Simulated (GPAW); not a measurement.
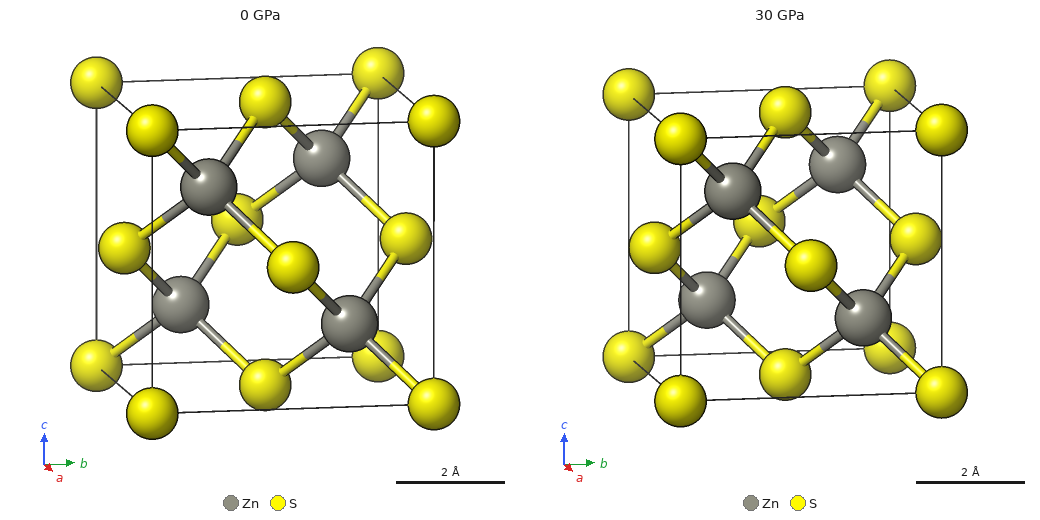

ZnS, zinc blende type, space group F-43m (No. 216), relaxed (cell and atoms) under a series of hydrostatic pressures; the conventional cell is drawn at the lowest and the highest, to one scale (sticks follow a distance rule). The start was a structure as deposited in the Crystallography Open Database.

Alike in all runs: GPAW 26.7.0; functional PBEsol; potentials PAW data sets generated in the run's folder for this functional; cutoff 600 eV; k mesh 9 × 9 × 9 on the run's cell of 2 atoms; occupations fermi-dirac, width 0.05 eV; no spin polarisation; no spin-orbit coupling.

| pressure (GPa) | volume (Å³/atom) | a (Å) |
| --- | --- | --- |
| 0.1 | 19.195 | 5.355 |
| 2.0 | 18.756 | 5.314 |
| 5.0 | 18.174 | 5.258 |
| 9.8 | ? | ? |
| 20.0 | 16.167 | 5.057 |
| 30.0 | 15.286 | 4.964 |

> Fit a third-order Birch-Murnaghan equation to the rows given and use it to fill in the volume that is left out.

The fit gives V0 = 19.21 Å³/atom, B0 = 79 GPa and B0′ = 4.4, which puts the volume at 9.8 GPa at 17.39 Å³/atom. The run gave volume 17.387 Å³/atom; a 5.181 Å.

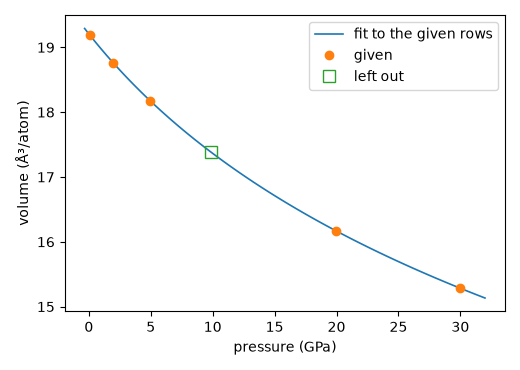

Volume against pressure, with the fit. The structure was kept in its own symmetry, so a change to another phase within this range wouldn't be seen. The gaps aren't listed, since this mesh can miss the band edges.

Caveat: later steps reuse the first step's grids.

Run times: 6 timed runs behind this (PBEsol cell relaxation; inputs of 2 atoms) took 48 to 75 s of wall time each (median 64 s), on one thread of Arm Neoverse V2. The hosts were shared with other jobs.
